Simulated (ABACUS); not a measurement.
## Energy of MgRh along an even scaling of the cell

System: MgRh (Pm-3m, 2 atoms in the cell).
Method: Kohn-Sham DFT of a periodic cell, PBE, PseudoDojo NC SR 0.4.1 PBE standard, no spin polarisation (ABACUS 3.10.1).

The 7 runs differ only in the geometry, by an even scaling of the cell at fixed fractional positions. The structure derives from an entry of the Crystallography Open Database.

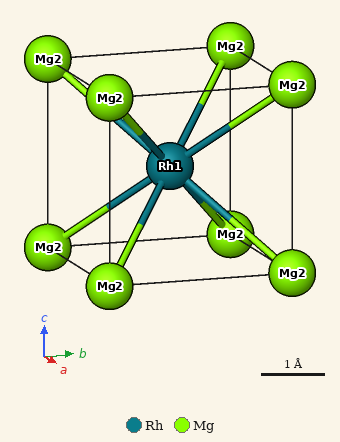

Figure 1. The structure of run 4 (ball-and-stick view of the cell of the calculation, seen slightly off an axis; atoms are numbered from 1 in the order of the input).

## Input file of run 4
```
INPUT_PARAMETERS
suffix              MgRh
calculation         scf
basis_type          lcao
pseudo_dir          ./
orbital_dir         ./
symmetry            1
dft_functional      pbe
ecutwfc             100
pseudo_rcut         10
nspin               1
nbands              18
ks_solver           genelpa
smearing_method     fd
smearing_sigma      0.00367493
scf_thr             1e-07
scf_nmax            100
mixing_type         broyden
mixing_beta         0.7
cal_force           1
cal_stress          1
out_mul             1
```

## File STRU of run 4
```
ATOMIC_SPECIES
Rh 102.9055 Rh.upf
Mg 24.3050 Mg.upf

NUMERICAL_ORBITAL
Rh_confined-atom_7au_3s2p2d1f.orb
Mg_confined-atom_8au_3s2p1d.orb

LATTICE_CONSTANT
1.8897261246

LATTICE_VECTORS
3.0992000000 0.0000000000 0.0000000000
0.0000000000 3.0992000000 0.0000000000
0.0000000000 0.0000000000 3.0992000000

ATOMIC_POSITIONS
Direct

Rh
0.0
1
0.5000000000 0.5000000000 0.5000000000 1 1 1

Mg
0.0
1
0.0000000000 0.0000000000 0.0000000000 1 1 1
```

## File KPT of run 4
```
K_POINTS
0
Gamma
9 9 9 0 0 0
```

Command:
```bash
OMP_NUM_THREADS=1 mpirun -np 4 abacus > log
```

Run 6 differs from it as follows:
```diff
-3.0992000000 0.0000000000 0.0000000000
-0.0000000000 3.0992000000 0.0000000000
-0.0000000000 0.0000000000 3.0992000000
+3.1399836243 0.0000000000 0.0000000000
+0.0000000000 3.1399836243 0.0000000000
+0.0000000000 0.0000000000 3.1399836243
```

## Results, with one run withheld

| run | volume per atom (Å³) | free energy per atom, from the lowest run given (meV) | pressure (GPa) |
| --- | --- | --- | --- |
| 1 | 13.991 | 53.31 | 13.48 |
| 2 | 14.289 | 31.53 | 10.07 |
| 3 | 14.586 | 15.76 | 6.96 |
| 4 | 14.884 | 5.46 | 4.18 |
| 5 | 15.182 | 0.00 | 1.70 |
| 6 | 15.479 | ? | ? |
| 7 | 15.777 | 2.08 | −2.64 |

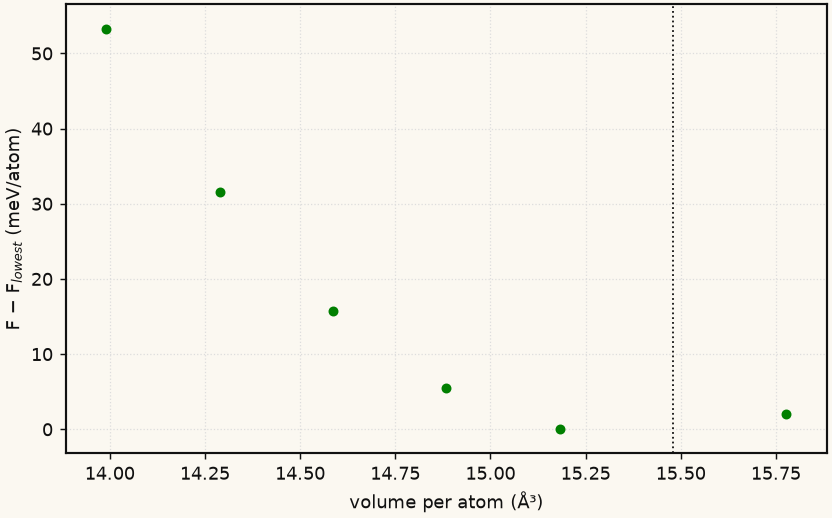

Figure 2. Free energy per atom of the runs given; the dotted line marks run 6.

What should run 6 give?

A cubic polynomial in V^(−2/3) (the Birch–Murnaghan form), fitted to the 6 runs given, misses them by at most 0.03 meV per atom. With x = V^(−2/3) − 0.16615 Å⁻², it reads F = 8.9329 + 4384.1 x + 4.7913e+05 x² + 2.0069e+05 x³ (meV per atom). At run 6 it gives −0.97 meV per atom, and the run itself gives −0.96. The slope of the fit gives a pressure −dF/dV of −0.59 GPa there, and the run prints −0.58 GPa. The fit has its minimum at 15.399 Å³ per atom, where V d²F/dV² gives 115 GPa: the bulk modulus at this level, since symmetry fixes the shape and the positions.

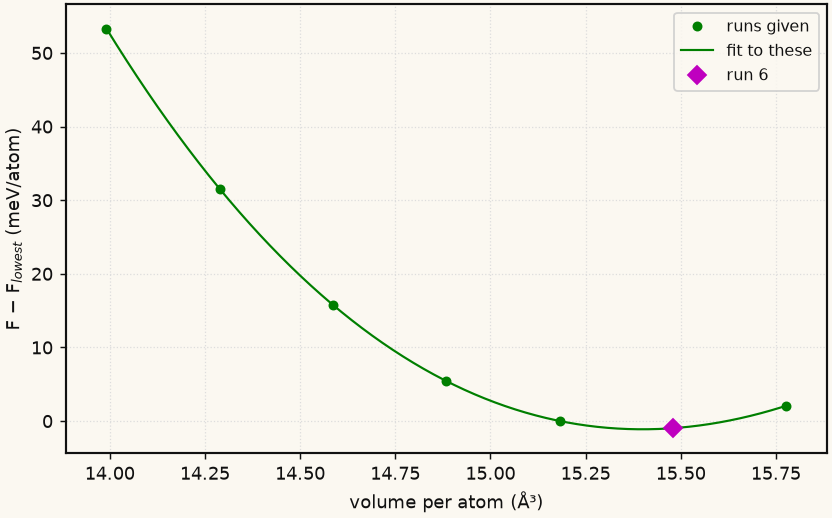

Figure 3. The fit and the withheld run.

## Some lines of the output (run 6)
```
[...]
 E_Fermi        1.0106015040         13.7499388614
 E_Fermi        0.9326469547         12.6893128063
 E_Fermi        0.9971022494         13.5662720806
 E_Fermi        0.9812718253         13.3508881105
 E_Fermi        0.9814689644         13.3535703262
 E_Fermi        0.9816532667         13.3560778876
 E_Fermi        0.9816786011         13.3564225790
 E_Fermi        0.9816787766         13.3564249680
 E_KS(sigma->0) -353.4210013601      -4808.5394113635
 E_Fermi        0.9816787289         13.3564243185
 final etot is -4808.5446215 eV
 EFERMI = 13.356424319 eV
 TOTAL-PRESSURE: -5.757789 KBAR
 !FINAL_ETOT_IS -4808.5446215159163330 eV
```

Notes: Points of doubt noted for this run: home made orbitals.

Wall-clock times with 2 atoms in the input: PBE equation of state (6 runs), 4.7 to 5.4 s each; PBE single point, 5.1 s. They ran on 4 MPI ranks of AMD EPYC 7B13 (Zen 3). This isn't a like-for-like benchmark. The hosts were shared with other jobs.
